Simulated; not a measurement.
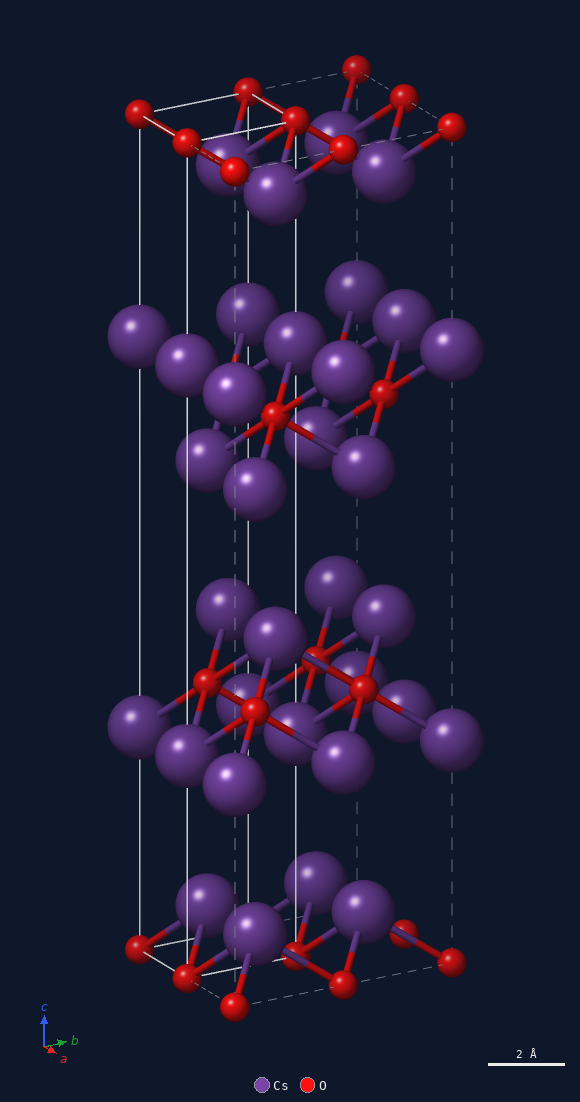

View slightly off an axis, drawn as a ball-and-stick model. Shown are 2×2×1 repeats of the conventional unit cell, one of them outlined in solid lines. Cell: a = 4.252 Å, b = 4.252 Å, c = 22.592 Å, α = 90.00°, β = 90.00°, γ = 120.00°.

Explain the picture.

- It has the composition Cs2O.
- The symmetry is that of R-3m (No. 166), on a rhombohedral (trigonal R) lattice.
- It has 9 atoms to the cell (6 Cs, 3 O).
- Cs is linked to three O in a trigonal pyramidal arrangement at about 2.9 Å. The coordination shell of O holds six Cs in a distorted octahedral arrangement at about 2.9 Å.
- The contacts within bonding distance build Cs2O layers parallel to (001).

The model was built from a structure as deposited in the Crystallography Open Database. Earlier steps of the study may have refined or changed the cell and positions. The program was used for an electronic-structure calculation on it.

Cost: the PBEsol single point behind this (3 atoms in its input) took 42 s of wall time on one thread (processor not recorded). The program was a development build.
